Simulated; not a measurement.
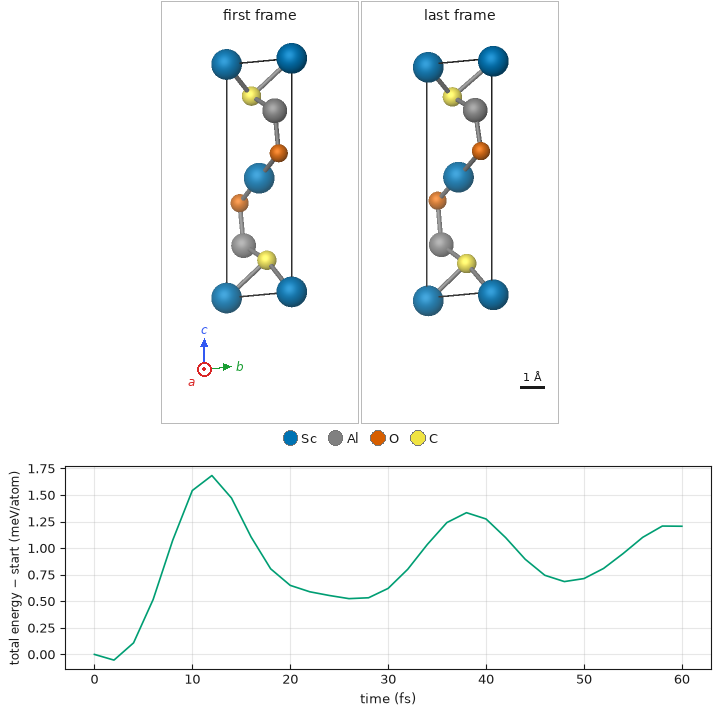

Molecular dynamics of an 8-atom cell of ScAlCO (set up in R-3m), 60 fs long. Style: ball-and-stick. Shown: the reduced simulation cell, along the a axis. Bonds to atoms that aren't drawn are left out. Lengths and directions refer to the drawn axes.

All numbers below come from DFT, PAW plane waves, PBE. Set-up: plane-wave cutoff 420 eV; k-point mesh 5 × 5 × 2; Fermi-Dirac smearing 0.1 eV; constant energy (NVE); velocities drawn for 2000 K; time step 2 fs.

How well is the energy conserved, and can the run be trusted?

The total energy stays between −0.054 and 1.7 meV per atom of its start. A straight-line fit has a slope that amounts to +0.45 meV per atom over 60 fs (0.4 % of the mean kinetic energy), and the ripple about it is 0.9 % of the kinetic energy's fluctuation. With a drift under 2 % and a ripple under 7 %, the integration is accurate. The mean temperature in the second half is 724 K (standard deviation 115 K). The potential energy in the second half lies on average 145 meV per atom above the first frame.

Limits of the set-up: the k-point mesh is coarse for a cell with partly filled bands.

The run took roughly 2.6 core-minutes on a shared host.
